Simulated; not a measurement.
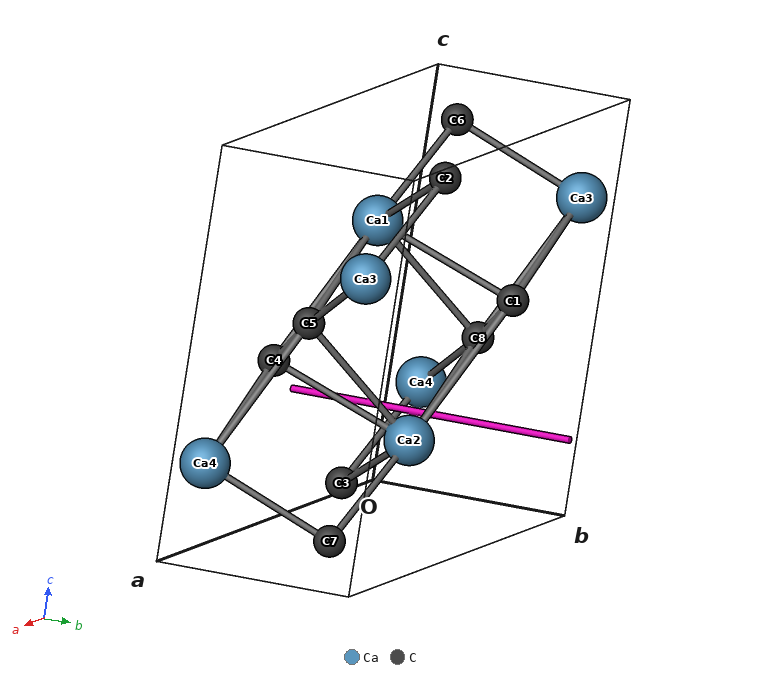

For CaC₂, coordinates from a relaxation with DFT LDA, scalar-relativistic, plane waves, PAW: the coloured rod is the axis of a symmetry operation of the crystal. All values are computed from the atomic coordinates in the standard setting (tolerance 0.002 Å).

a = 6.421 Å, b = 4.011 Å, c = 7.205 Å, α = 90.00°, β = 105.68°, γ = 90.00°.

```csv
atom,x,y,z
Ca1,0.5000,0.3328,0.7500
Ca2,0.5000,0.6672,0.2500
C1,0.2862,0.8609,0.5611
C2,0.7138,0.8609,0.9389
C3,0.2862,0.1391,0.0611
C4,0.7138,0.1391,0.4389
Ca3,0.0000,0.8328,0.7500
Ca4,0.0000,0.1672,0.2500
C5,0.7862,0.3609,0.5611
C6,0.2138,0.3609,0.9389
C7,0.7862,0.6391,0.0611
C8,0.2138,0.6391,0.4389
```

Take the operation x, y, z → −x+1/2, y+1/2, −z+1/2.

Q: What kind of operation is it, and where does it lie?

A: It is a 2₁ screw rotation with translation (0, 1/2, 0), about the line along [0 1 0] through (1/4, 1/2, 1/4).

Q: Onto which atom does it carry each atom (up to whole multiples of a, b and c)?

A: Ca1 → Ca3, Ca2 → Ca4, C1 → C6, C2 → C5, C3 → C8, C4 → C7, Ca3 → Ca1, Ca4 → Ca2, C5 → C2, C6 → C1, C7 → C4, C8 → C3.

Q: What is the crystal's space group?

A: No. 15, C2/c.

Time and hardware: the LDA cell relaxation behind this (6 atoms in its input) took 1.9 min of wall time on one thread of Arm Neoverse V1. The command was `dft run input.yaml --threads 1 --pin off --max-ram 2560MiB --backend cpu --events-out ev --progress --plain --runs-dir out`. The host was shared with other jobs. The program was a development build.
